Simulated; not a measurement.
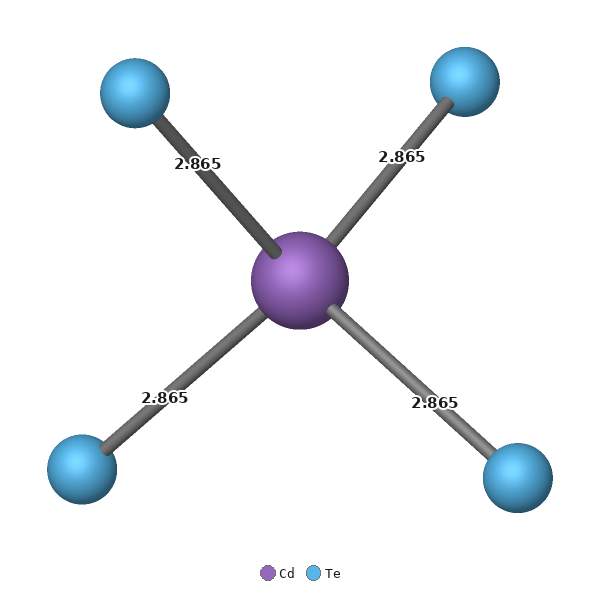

The surroundings of site Cd1 (at 0.000, 0.000, 0.000) in CdTe in space group F-43m, with bond lengths in Å.

The cell is taken from the geometry relaxed with the program, DFT PBE, scalar-relativistic, plane waves, PAW.

```yaml
crystal:
  lattice:
    - [6.61737, 0.00000, 0.00000]
    - [0.00000, 6.61737, 0.00000]
    - [0.00000, 0.00000, 6.61737]
  atoms:
    - { symbol: Cd, position: [0.00000, 0.00000, 0.00000] }
    - { symbol: Te, position: [0.25000, 0.25000, 0.75000] }
    - { symbol: Cd, position: [0.00000, 0.50000, 0.50000] }
    - { symbol: Te, position: [0.25000, 0.75000, 0.25000] }
    - { symbol: Cd, position: [0.50000, 0.00000, 0.50000] }
    - { symbol: Te, position: [0.75000, 0.25000, 0.25000] }
    - { symbol: Cd, position: [0.50000, 0.50000, 0.00000] }
    - { symbol: Te, position: [0.75000, 0.75000, 0.75000] }
```

Bond valence s = exp((R0 − d)/b), R0 fitted to published crystal structures with b = 0.37 Å; R0 in Å: Cd2+–Te 2.556.

### Calculate the bond-valence sum of Cd1 from the bonds drawn.

4 × 0.434 = 1.74 v.u., against a formal valence of 2: underbonded (bonds long for this ion) by 0.26.

### And over the whole structure?

```csv
site,"x, y, z",formal valence,bond-valence sum,difference
Cd1,"0.000, 0.000, 0.000",+2,1.73,-0.27
Te1,"0.250, 0.250, 0.750",−2,1.73,-0.27
```

These sums include all anions within 5 Å. The global instability index (root mean square of the differences over all atoms) is 0.27 v.u.: above 0.2, which by the usual rule of thumb marks a strained structure, or a parameter that doesn't suit the bond. Cells relaxed with PBE tend to have slightly long bonds, which would lower such sums; a cell held at other lengths needn't follow.

A run of the PBE cell relaxation behind this (2 atoms in its input) took 30 s of wall time on one thread of Arm Neoverse N1, with a peak memory of 0.46 GiB. Launch command: `dft run input.yaml --threads 1 --pin off --max-ram 1228MiB --backend cpu --events-out ev --progress --plain --runs-dir out`. The host was shared with other jobs. The program was a development build.
